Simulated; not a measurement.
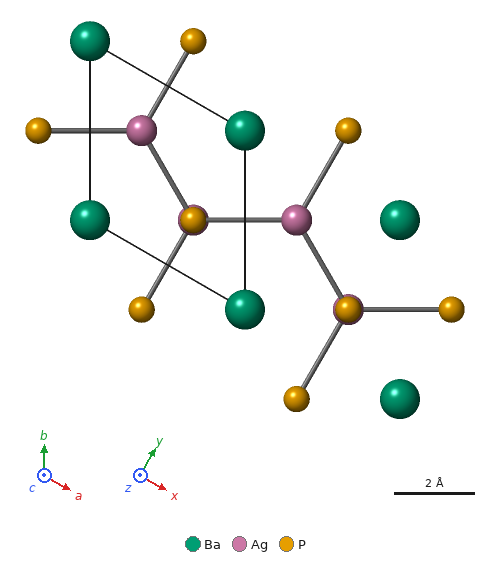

Energy scan for a crystal of BaAgP (P6_3/mmc), in which the cell is strained equally along x and y, with the atoms kept at their fractional coordinates. x, y and z are the Cartesian axes of the input. The picture shows the reference cell. The picture is a ball-and-stick view of the cell of the calculation, repeated 2 × 1 × 1 with one cell outlined, seen along the c axis.

The calculation used DFT PBE, scalar-relativistic, plane waves, PAW. Settings: plane-wave cutoff 420 eV; k-point mesh 12 × 12 × 4; occupations gaussian; smearing width 0.03 eV; no spin polarisation. Energies (free energies at the smearing named) are counted from the relaxed crystal.

```
Ba Ag P
1.0
     4.51460    0.00000    0.00000
    -2.25730    3.90976    0.00000
     0.00000    0.00000    8.99862
Ba Ag P
2 2 2
Direct
  0.00000 0.00000 0.00000
  0.00000 0.00000 0.50000
  0.33333 0.66667 0.75000
  0.66667 0.33333 0.25000
  0.33333 0.66667 0.25000
  0.66667 0.33333 0.75000
```

What energies does the calculation give (the strain: −0.1500, −0.0750, 0.0000, 0.0375, 0.1125)?

Answer.
| strain | ΔE (meV/atom) |
| --- | --- |
| −0.1500 | 826 |
| −0.0750 | 164 |
| 0.0000 | 0 |
| 0.0375 | 30 |
| 0.1125 | 219 |

Of the computed points the lowest is at the strain 0.00, 0 meV/atom. At the ends of the scan the energy is 826 meV/atom (−0.15) and 219 meV/atom (0.1125). The distortion keeps the space group P6_3/mmc. At the strain −0.15 the cell of the drawing goes a 4.515 → 3.837 Å, b 4.515 → 3.837 Å. The band gap on the mesh, 0.18 eV in the reference, closes at −0.15, −0.075, 0.1125.

As a plot:

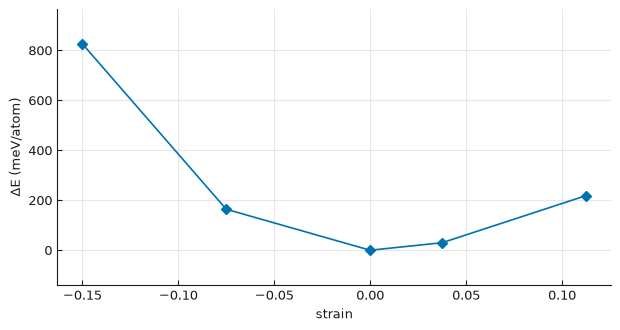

Cost: 5 of the runs behind this (PBE single point; inputs of 6 atoms) took 14 to 26 s of wall time each (median 19 s), on one thread of Arm Neoverse V2. Launch command: `dft run input.yaml --threads 1 --pin off --max-ram 2560MiB --backend cpu --events-out ev --progress --plain --runs-dir out`. The hosts were shared, and the program was a development build.
